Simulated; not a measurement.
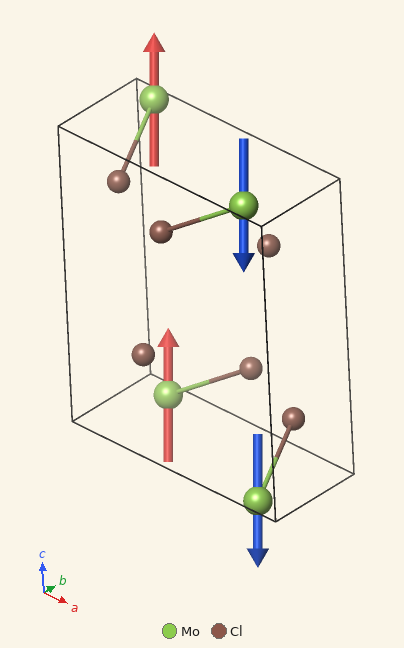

We look at a ball-and-stick model of the crystal slightly off an axis. The frame is the cell (the run's own, in a reduced setting); atoms at its boundary are shown with their periodic copies. Arrows are the site magnetic moments above 0.25 μB (those induced on non-metal atoms are left out); longer means larger, and red and blue are up and down (without spin-orbit coupling the axis itself is arbitrary).

This is the lowest state found for MoCl₃. Electronic-structure method: DFT, PAW plane waves, PBE. Parameters: a 420 eV plane-wave basis, k-points about 0.36 Å⁻¹ apart, Fermi-Dirac smearing of 0.1 eV, collinear spins.

Which kind of magnetic order is this?

Antiferromagnetic (within this cell). Site moments: 1 Mo +1.2 μB and 1 Mo −1.2 μB. The net spin moment of the whole cell is 0.0 μB.

The picture shows a structure as deposited in the Crystallography Open Database, scaled to 96.4 % of the listed volume; the geometry isn't optimised. A calculation with the program used it as input.

At this level of theory the cell isn't at rest (force components up to 0.7 eV/Å), so its distances can differ from those at equilibrium, the more so the softer the solid, and its magnetic state may change on relaxation.

The run behind this (8 atoms in its input) took 88 s (wall time) on one thread (processor not recorded). The program was a development build.
